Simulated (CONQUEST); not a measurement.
**A series of single points on TiO₂**

System: TiO₂ (I4₁/amd, 12 atoms in the cell).
Method: Kohn-Sham DFT of a periodic cell, PBE, PseudoDojo NC PBE, no spin polarisation (CONQUEST 1.3).

The 7 runs differ only in the geometry, by an even scaling of the cell at fixed fractional positions. The structure derives from an entry of the Crystallography Open Database.

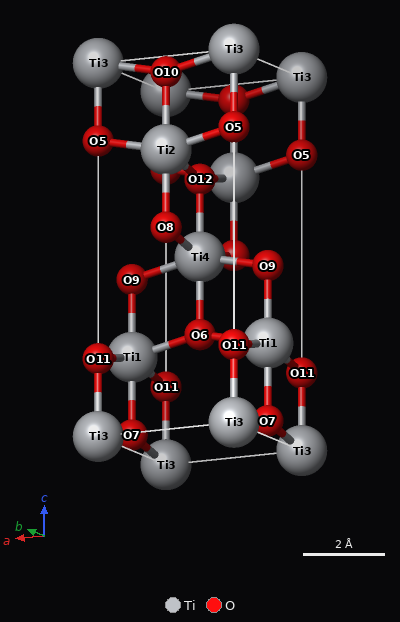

Figure 1. The structure of run 4 (ball-and-stick view of the cell of the calculation, seen at an oblique angle; atoms are numbered from 1 in the order of the input).

**Input of run 4**
```
IO.Title TiO2
IO.Coordinates coords.dat
IO.FractionalAtomicCoords T
IO.Iprint 2
IO.Iprint_init 1
General.NumberOfSpecies 2
General.PseudopotentialType hamann
AtomMove.TypeOfRun static
AtomMove.FullStress T
Grid.PointsAlongX 40
Grid.PointsAlongY 40
Grid.PointsAlongZ 100
DM.SolutionMethod diagon
Diag.MPMesh T
Diag.GammaCentred T
Diag.MPMeshX 7
Diag.MPMeshY 7
Diag.MPMeshZ 3
Diag.kT 0.00183747
minE.SCTolerance 1e-6
SC.MaxIters 100
IO.AtomChargeOutput T
%block ChemicalSpeciesLabel
1 47.880 Ti
2 16.000 O
%endblock
```

Command:
```bash
Conquest
```

Lattice vectors (Å) and fractional positions of run 4:
```
   3.784200    0.000000    0.000000
   0.000000    3.784200    0.000000
   0.000000    0.000000    9.514600
Ti  0.000000  0.500000  0.250000
Ti  0.500000  0.000000  0.750000
Ti  0.000000  0.000000  0.000000
Ti  0.500000  0.500000  0.500000
O   0.000000  0.000000  0.791900
O   0.500000  0.500000  0.291900
O   0.000000  0.500000  0.041900
O   0.500000  0.000000  0.541900
O   0.000000  0.500000  0.458100
O   0.500000  0.000000  0.958100
O   0.000000  0.000000  0.208100
O   0.500000  0.500000  0.708100
```

Run 3 has the same physical settings and fractional positions; its lattice vectors (Å) are:
```
   3.758802    0.000000    0.000000
   0.000000    3.758802    0.000000
   0.000000    0.000000    9.450742
```

**Results, with one run withheld**

| run | volume per atom (Å³) | free energy per atom, from the lowest run given (meV) | pressure (GPa) | gap on the mesh (eV) |
| --- | --- | --- | --- | --- |
| 1 | 10.673 | 49.92 | 19.90 | 1.60 |
| 2 | 10.900 | 25.66 | 14.15 | 1.56 |
| 3 | 11.127 | ? | ? | ? |
| 4 | 11.354 | 1.44 | 3.36 | 1.48 |
| 5 | 11.581 | 0.00 | −1.14 | 1.45 |
| 6 | 11.808 | 4.34 | −4.89 | 1.42 |
| 7 | 12.035 | 13.51 | −7.94 | 1.38 |

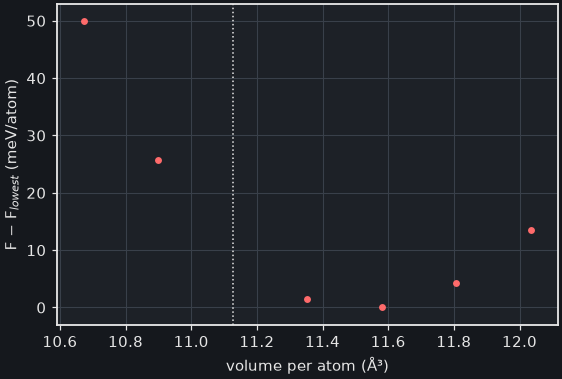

Figure 2. Free energy per atom of the runs given; the dotted line marks run 3.

Estimate the energy of run 3 from the others.

A cubic polynomial in V^(−2/3) (the Birch–Murnaghan form), fitted to the 6 runs given, misses them by at most 0.13 meV per atom. With x = V^(−2/3) − 0.19771 Å⁻², it reads F = 1.1533 + 1573.1 x + 4.6312e+05 x² + 1.9478e+06 x³ (meV per atom). At run 3 it gives 9.78 meV per atom, and the run itself gives 9.78. The slope of the fit gives a pressure −dF/dV of 8.35 GPa there, and the run prints 8.51 GPa. The two needn't agree exactly: the fit is approximate, and the printed stress carries an error of its own. The fit has its minimum at 11.525 Å³ per atom, where V d²F/dV² gives 215 GPa. Cell shape and fractional positions are held, so this is the stiffness under even scaling; the relaxed bulk modulus wasn't computed. The gap on the mesh goes, without turning, from 1.60 eV in run 1 to 1.38 eV in run 7; run 3 has 1.52 eV. These are gaps of this functional on this mesh, which can miss the band edges; they aren't the measured gap.

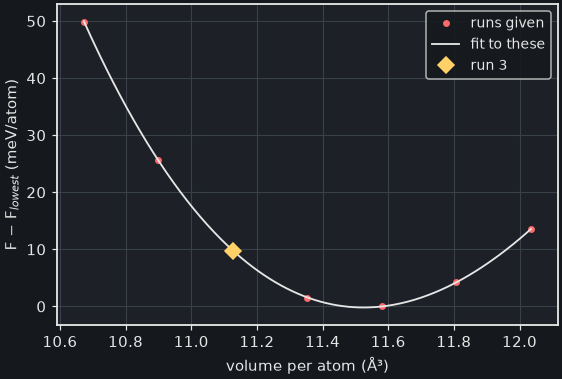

Figure 3. The fit and the withheld run.

**Some lines of the output (run 3)**
```
[...]
      Using Fermi-Dirac smearing
          DFT Total Energy                 :      -368.464467604540403 Ha
          Free Energy (E-TS)               :      -370.761322352288744 Ha
          DFT Total Energy                 :      -362.543539894510104 Ha
          Free Energy (E-TS)               :      -370.186870030929185 Ha
          DFT Total Energy                 :      -369.549949460616574 Ha
          DFT Total Energy                 :      -369.966128095506917 Ha
          DFT Total Energy                 :      -370.011322863396799 Ha
          DFT Total Energy                 :      -370.017808539926989 Ha
          DFT Total Energy                 :      -370.018733820574710 Ha
          DFT Total Energy                 :      -370.018739692222255 Ha
          DFT Total Energy                 :      -370.018740383361717 Ha
      |* DFT total energy        =      -370.018740383361717 Ha
    force: Average pressure:      8.50518482 GPa
```

Notes: Points of doubt noted for this run: small atomic basis. With a small basis of atomic orbitals these values can differ much from converged plane-wave results.

Time and hardware: 7 timed runs behind this (PBE equation of state) took 63 to 79 s of wall time each (median 69 s), on one thread of Intel Xeon Platinum 8375C (Ice Lake). The hosts were shared with other jobs, which can slow a run.
